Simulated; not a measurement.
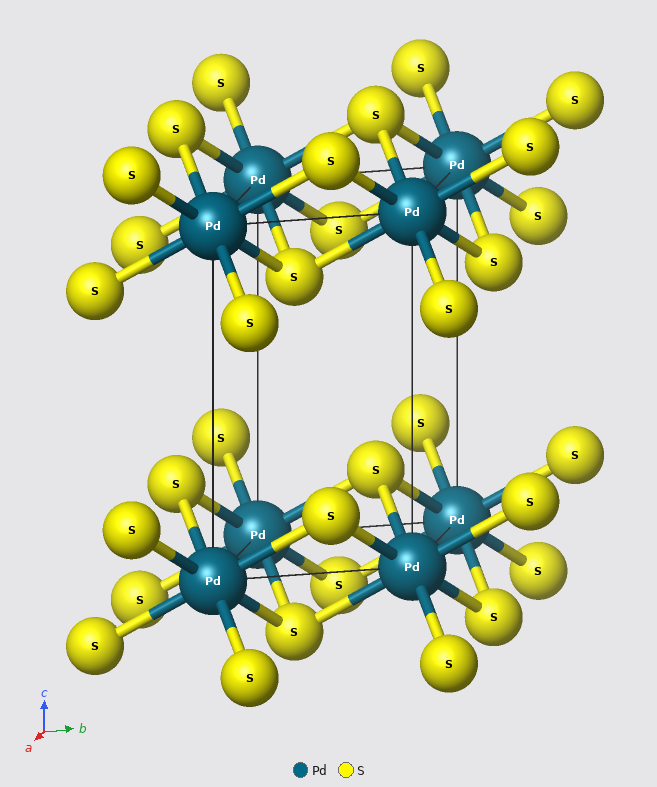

Ball-and-stick drawing of the structure, looking slightly off an axis. The conventional unit cell is drawn as a box. Some neighbours outside the box are added.

The cell measures a = 3.557 Å, b = 3.557 Å, c = 6.195 Å, α = 90.00°, β = 90.00°, γ = 120.00°.

Connected in the drawing: Pd–S up to 3.02 Å (cut-off distances).

The composition is PdS$_{2}$.

Which space group does it belong to?

Answer. P-3m1 (No. 164), with Pd on 1a and S on 2d.

Which prototype does it follow?

Answer. Cadmium iodide (CdI₂, 1T) type.

Which atoms are bonded to S?

Answer. Each S has three Pd in a trigonal pyramidal arrangement at about 2.4 Å.

What are the neighbours of Pd?

Answer. Six S in a distorted octahedral arrangement at about 2.4 Å.

Does the bonding give isolated units, chains, sheets or a framework?

Answer. The contacts within bonding distance build PdS2 layers parallel to (001).

Its origin is a structure listed in the Materials Project, with elements exchanged, so it need not be a known form of the compound. A relaxation with DFT PBE, scalar-relativistic, plane waves, PAW gave the geometry drawn.

Run time: the PBE cell relaxation behind this (3 atoms in its input) took 13 s of wall time on one thread of Intel Xeon 6975P-C (Granite Rapids), with a peak memory of 0.46 GiB. The command was `dft run input.yaml --threads 1 --pin off --max-ram 2560MiB --backend cpu --events-out ev --progress --plain --runs-dir out`. The host was shared with other jobs. The program was a development build.
